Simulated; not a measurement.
# Fermi surface of a ZrSiTe monolayer (space group of the slab cell P4/nmm)

```
Zr Si Te
1.0
     3.69740    0.00000    0.00000
     0.00000    3.69740    0.00000
     0.00000    0.00000   19.84766
Zr Si Te
2 2 2
Direct
  0.50000 0.00000 0.60721
  0.00000 0.50000 0.39279
  0.00000 0.00000 0.50000
  0.50000 0.50000 0.50000
  0.50000 0.00000 0.32749
  0.00000 0.50000 0.67251
```

Method: DFT PBE, spin-orbit coupling, plane waves, PAW; levels and slopes on a dense k mesh at the converged density. Non-magnetic. With an inversion centre and no moment every band is doubly degenerate; a pair is shown and named once. The levels come from a k mesh of 38×38×1 points. Cell and positions as given, without relaxation (largest force 0.5 eV/Å).

Part 1: The sheets

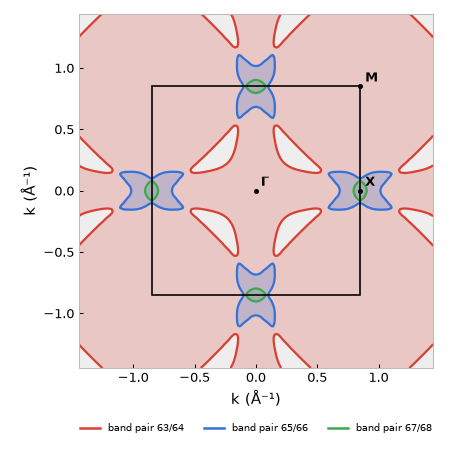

The figure shows the computed Fermi surface of this layer. Contours mark where each band crosses the level; filled states are shaded.

> What does each sheet look like, and where are the electron and hole pockets?

Three doubly degenerate bands cross the Fermi level.

Band pair 63/64: four hole closed contours on the M–Γ line (each 2.2 % of the zone).
Band pair 65/66: two electron pockets centred at X (each 4.0 % of the zone).
Band pair 67/68: two electron closed contours centred at X, no more than about three mesh steps wide (each 0.39 % of the zone).

> How large is the density of states at the Fermi level?

The density of states at the Fermi level is 1.5 states/eV per primitive cell.

Part 2: Shifting the Fermi level

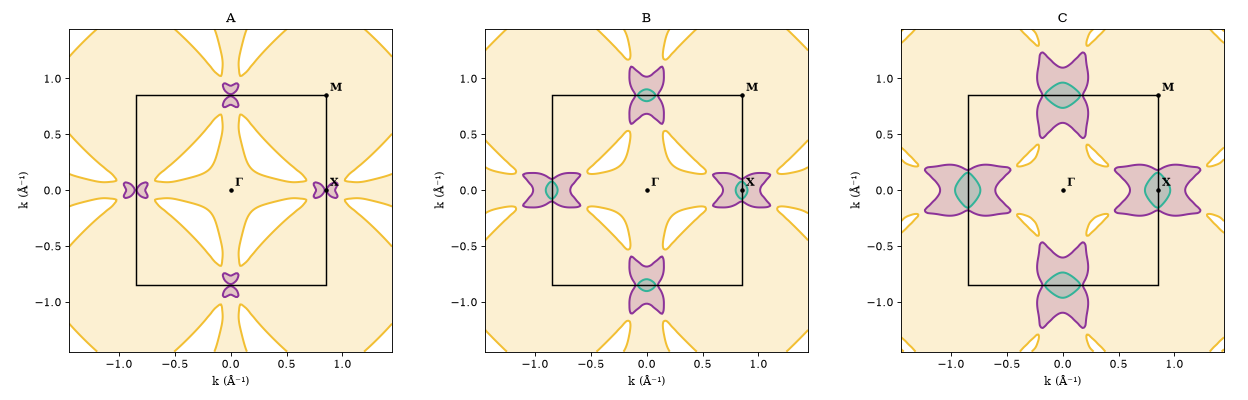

Constant-energy contours of this layer at the Fermi level, 0.25 eV below it and 0.25 eV above it, in shuffled order (rigid bands, one colour a band; states under the level are shaded).

> Which panel is which?

A lies 0.25 eV below, B is the Fermi surface and C lies 0.25 eV above: electron regions grow and hole regions shrink with energy.

> What does the calculation give for the electrons per cell that each shift takes, and for the density of states?

Lowering the level removes 0.38 electrons per primitive cell and raising it adds 0.40. The density of states goes from 1.6 through 1.5 to 1.6 states/eV.

Part 3: Cuts and bands

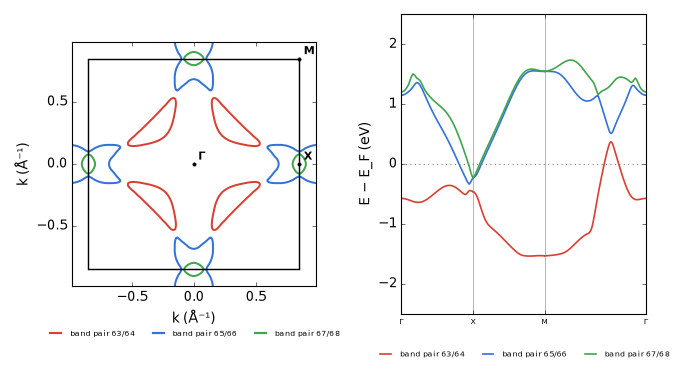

This layer: cut through the Fermi surface in the plane of the sheet, and the bands that cross the Fermi level.

> Give each band's level at the labelled points, in eV from the Fermi level.

| band | Γ | M | X |
| --- | --- | --- | --- |
| band pair 63/64 | −0.57 | −1.53 | −0.46 |
| band pair 65/66 | +1.15 | +1.55 | −0.23 |
| band pair 67/68 | +1.21 | +1.55 | −0.23 |

Negative values are filled states.

Necks and pockets thinner than about two mesh steps aren't resolved, so separate pockets may in truth be joined.

The run (self-consistency and the dense mesh) took 20 min on 2 threads of Arm Neoverse V1 (shared host), peak memory 3.8 GiB.
